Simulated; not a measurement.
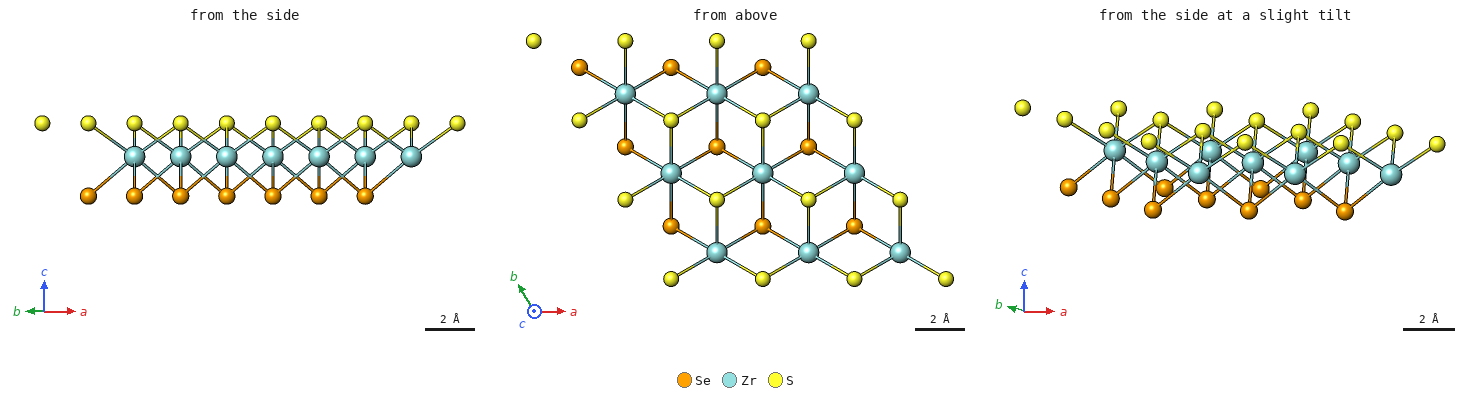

A ball-and-stick picture of a periodic sheet, seen from the side, from above and from the side at a slight tilt. The surface normal points up in side views; the vacuum is left out. 3×3 cells are drawn in the plane, with atoms at the edges repeated.

The cell holds 1 Zr, 1 Se, 1 S.

Which elements lie outermost on each side?

The top face ends in S, the bottom face in Se. The faces differ, so the slab can carry a dipole.

What is the slab's thickness, atom centre to atom centre?

About 3.0 Å from the lowest to the highest atom.

Give the sequence of planes from the top.

Three planes: S / Zr / Se.

Describe the coordination and connectivity.

Se is linked to three Zr in a trigonal pyramidal arrangement at about 2.7 Å. Zr is coordinated by three Se and three S in an octahedral arrangement (about 2.7 Å to Se, 2.6 Å to S). The coordination shell of S holds three Zr in a trigonal pyramidal arrangement at about 2.6 Å. Not all metal-metal contacts are counted. The bonds build ZrSeS layers parallel to the surface.

Origin of the cell: a structure listed in the Materials Project, from which a slab or single sheet was cut. The cell was then strained or its atoms displaced on purpose. The atoms were relaxed in a fixed cell with the program, DFT PBE+D3(BJ), scalar-relativistic, plane waves, PAW.

Cost: the PBE+D3(BJ) relaxation behind this (3 atoms in its input) took 38 s of wall time on one thread (processor not recorded). Command: `dft run input.yaml --threads 1 --pin off --max-ram 3072MiB --backend cpu --events-out ev --progress --plain --runs-dir out`. The program was a development build.
